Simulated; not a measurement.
# Al: 5 runs along one coordinate

System: Al (1 atom in the cell).
Method: DFT PBEsol, scalar-relativistic, plane waves, PAW, no spin polarisation.

The 5 runs differ only in the geometry, by a strain of the cell at fixed fractional positions. Against run 3, the strain is εxx = η and εyy = η. The structure derives from an entry of the Crystallography Open Database.

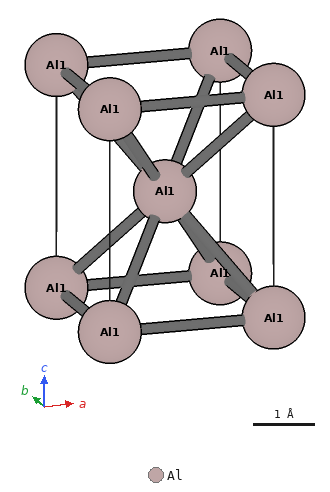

Figure 1. The structure of run 3 (ball-and-stick view of the cell 2 times as large as that of the calculation, set on its symmetry axes, seen slightly off an axis; atoms are numbered from 1 in the order of the input). An atom can appear more than once, as a periodic image.

## Input of run 3
```yaml
crystal:
  lattice:
    - [0.0, 2.02398, 1.922781]
    - [2.02398, 0.0, 1.922781]
    - [2.02398, 2.02398, 0.0]
  atoms:
    - { symbol: Al, position: [0.0, 0.0, 0.0] }
basis:
  ecutwfc: 420
kpoints:
  mp_grid: { grid: [20, 20, 20] }
hamiltonian:
  xc: pbesol
scf:
  occupations: { method: gaussian, width: 0.15 }
output:
  forces: true
  stress: true
  eigenvalues: true
```

Command:
```bash
dft run input.yaml --threads 1 --pin off --max-ram 2560MiB --backend cpu --events-out ev --progress --plain --runs-dir out
```

Lattice vectors (Å) and fractional positions of run 3:
```
   0.000000    2.023980    1.922781
   2.023980    0.000000    1.922781
   2.023980    2.023980    0.000000
Al  0.000000  0.000000  0.000000
```

Run 2 differs from it as follows:
```diff
-    - [0.0, 2.02398, 1.922781]
-    - [2.02398, 0.0, 1.922781]
-    - [2.02398, 2.02398, 0.0]
+    - [0.0, 1.9733805, 1.922781]
+    - [1.9733805, 0.0, 1.922781]
+    - [1.9733805, 1.9733805, 0.0]
```

## Results, with one run withheld

| run | strain parameter η (%) | free energy per atom, from the lowest run given (meV) | pressure (GPa) |
| --- | --- | --- | --- |
| 1 | −5.0000 | 69.44 | 14.14 |
| 2 | −2.5000 | ? | ? |
| 3 | 0.0000 | 0.00 | 2.53 |
| 4 | 2.5000 | 3.59 | −1.43 |
| 5 | 5.0000 | 24.33 | −4.44 |

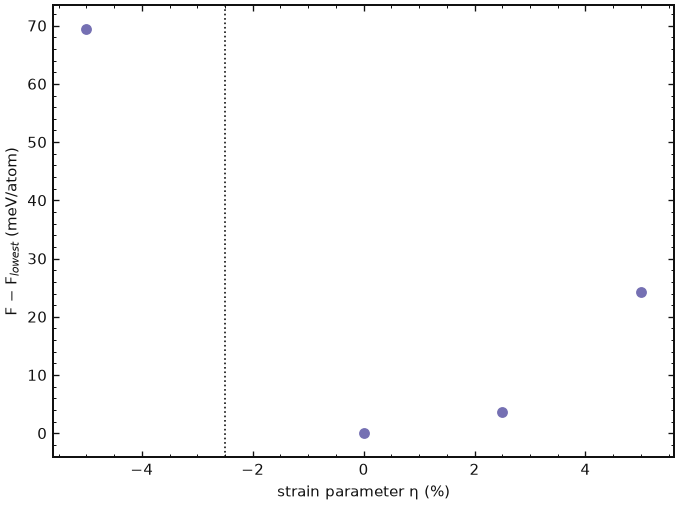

Figure 2. Free energy per atom of the runs given; the dotted line marks run 2.

Fit the runs given and predict run 2.

A quadratic polynomial in the coordinate, fitted to the 4 runs given, misses them by at most 1.83 meV per atom. With x = η − 0.6250, it reads F = −0.67456 − 2.1324 x + 1.8296 x² (meV per atom). At run 2 it gives 23.86 meV per atom, and the run itself gives 20.04. The fit has its minimum at η = 1.2078 %.

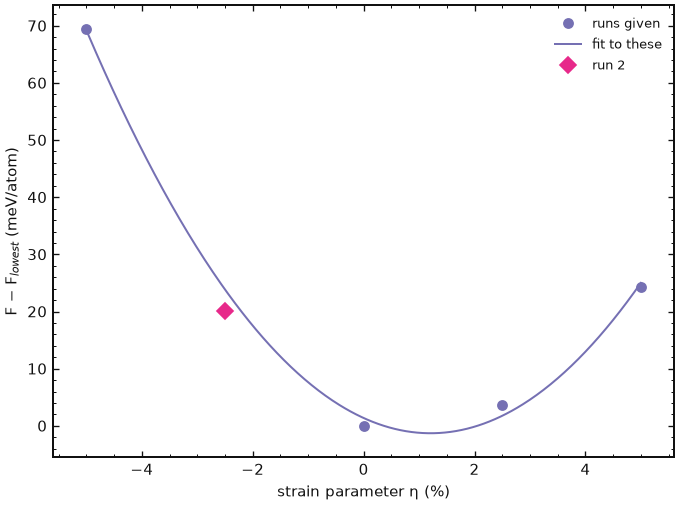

Figure 3. The fit and the withheld run.

## Output, shortened to warnings, some set-up lines, iterations and results (run 2)
```
Basis set: ecut = 420 eV, 299 PW (Γ), exchange–correlation on 40×40×40 points (8 copies of the dense FFT grid, shifted against one another)
Symmetry: 16 space group operations
k-points: 641 of 8000
Initial density: superposition of atomic densities (neutral atoms: chi_scale 0, normalization atom), corrected by the library's trained network
[...]
SCF iter   1: F=—  HF=-524.523095 eV  |F-HF|=—  |Δ(HF+E_count)|=         —  Δρ=9.72e-4  dr2=8.53e-5  ethr=1.77e-3  ⟨swp⟩=4.8  Hψ=32805  notcnv=0
SCF iter   2: F=—  HF=-524.523089 eV  |F-HF|=—  |Δ(HF+E_count)|=   5.09e-6  Δρ=4.73e-4  dr2=1.89e-5  ethr=2.84e-6  ⟨swp⟩=1.4  Hψ=9277  notcnv=0
SCF iter   3: F=-524.523090 eV  HF=-524.523090 eV  |F-HF|=8.01e-9  |Δ(HF+E_count)|=   1.13e-7  Δρ=1.54e-5  dr2=1.45e-8  ethr=6.30e-7  ⟨swp⟩=1.0  Hψ=3572  notcnv=0
SCF iter   4: F=-524.523090 eV  HF=-524.523090 eV  |F-HF|=2.55e-10  |Δ(HF+E_count)|=   3.93e-9  Δρ=3.50e-6  dr2=9.41e-10  ethr=4.83e-10  ⟨swp⟩=2.2  Hψ=4542  notcnv=0
SCF iter   5: F=-524.523090 eV  HF=-524.523090 eV  |F-HF|=6.82e-13  |Δ(HF+E_count)|=  2.74e-10  Δρ=1.23e-7  dr2=1.24e-12  ethr=3.14e-11  ⟨swp⟩=1.0  Hψ=3571  notcnv=0
SCF iter   6: F=-524.523090 eV  HF=-524.523090 eV  |F-HF|=1.14e-13  |Δ(HF+E_count)|=  1.02e-12  Δρ=2.16e-8  dr2=6.68e-14  ethr=1.00e-12  ⟨swp⟩=2.0  Hψ=12552  notcnv=0
SCF 1 converged in 6 iterations: F = -524.523090 eV  dr2 = 6.68e-14
SCF converged after 6 iterations
Free energy (F): -524.523090 eV
Harris-Foulkes:  -524.523090 eV  (|F-HF|=1.14e-13)
Internal energy: -524.519139 eV  (E = F + TS)
E sigma→0 (E₀):  -524.521114 eV
Entropy (-TS):   -0.003951 eV (-3.951 meV/atom)
Fermi energy:    8.950155 eV
--- Per-component energies (eV) ---
  E_band       = 12.697434
  E_kinetic    = 24.376722
  E_local      = 11.249540  (includes V_loc(G=0)·N_el)
  E_nonlocal   = 10.592930
  E_hartree    = 0.127330
  E_xc         = -40.063814
  E_vxc        = -30.001272  (∫ρ·V_xc dr)
  E_paw        = -454.892229  (= ΣΔE_a)
  E_vpaw       = -3.775143  (= ΣTr[D̂ρ^β])
  E_aug_tail   = -0.000002  (compensation charges beyond the density's cutoff)
  E_ewald      = -75.928754
  E_core_change = 0.019139  (= ΣΔE_core)
  E_smearing   = -0.003951  (= −TS)
  E_closure    = 0.000000  (closes the sum)
  Σ components = -524.523090   (vs F -524.523090, Δ=0.00e0)
--- Forces (eV/Å), atoms counted from 1 ---
  atom   1  Al     0.00000000     0.00000000     0.00000000
  max |Σ_I F_I| component: 0.00e0 eV/Å
--- Stress (GPa, compression-positive) ---
        7.071824       0.000000       0.000000
        0.000000       7.071824       0.000000
        0.000000       0.000000       8.556433
  P = ⅓ Tr σ = 7.5667 GPa (75.667 kbar)
```

Cost: 5 timed runs behind this (PBEsol single point) needed 1.3 to 3.4 s of wall time each (median 3.2 s), on one thread of Arm Neoverse V2. The hosts were shared, and the program was a development build.
